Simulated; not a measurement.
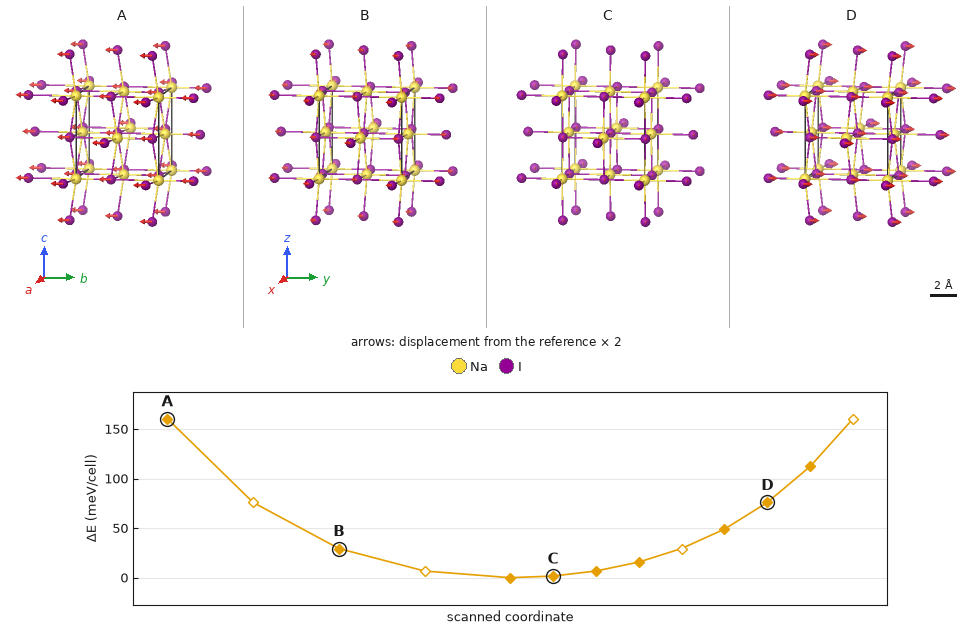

A scan of crystalline NaI (Fm-3m) along one coordinate. Hollow markers are points alike by symmetry, not computed again. Style: ball-and-stick. Shown: the conventional cell (4 times the calculation's cell), along the a axis, with a slight tilt. Red arrows: displacements from the reference. Lengths and directions refer to the drawn axes.

Computed with an electronic-structure code, DFT PBEsol, scalar-relativistic, plane waves, PAW. Settings: plane-wave cutoff 420 eV; k-point mesh 6 × 6 × 6; occupations gaussian; smearing width 0.05 eV; no spin polarisation. Energies (free energies at the smearing named) are counted from the cell as listed in its source, which wasn't relaxed.

**Which coordinate changes from frame to frame?**

The whole I sublattice is shifted rigidly, along Cartesian [0 1 0], all else fixed. In the frames the displacement is −0.50 Å (A), −0.25 Å (B), 0.0625 Å (C), 0.375 Å (D). The lowest computed point lies at the displacement 0.00 Å (0.0 meV/cell). The end points stand at 160.3 meV/cell (−0.50 Å) and 160.3 meV/cell (0.50 Å). A fit over the points gives a curvature at zero of about 0.86 eV/Å² per cell. The well is symmetric. At the highest point the shortest interatomic distance is 2.74 Å, against 3.24 Å in the reference. The distortion takes the space group from Fm-3m to I4mm.

Cost: 9 of the runs behind this (PBEsol single point; inputs of 2 atoms) took 1.3 to 3.1 s of wall time each (median 3 s), on one thread (processor not recorded). Launch command: `dft run input.yaml --threads 1 --pin off --max-ram 1228MiB --backend cpu --events-out ev --progress --plain --runs-dir out`. The program was a development build.
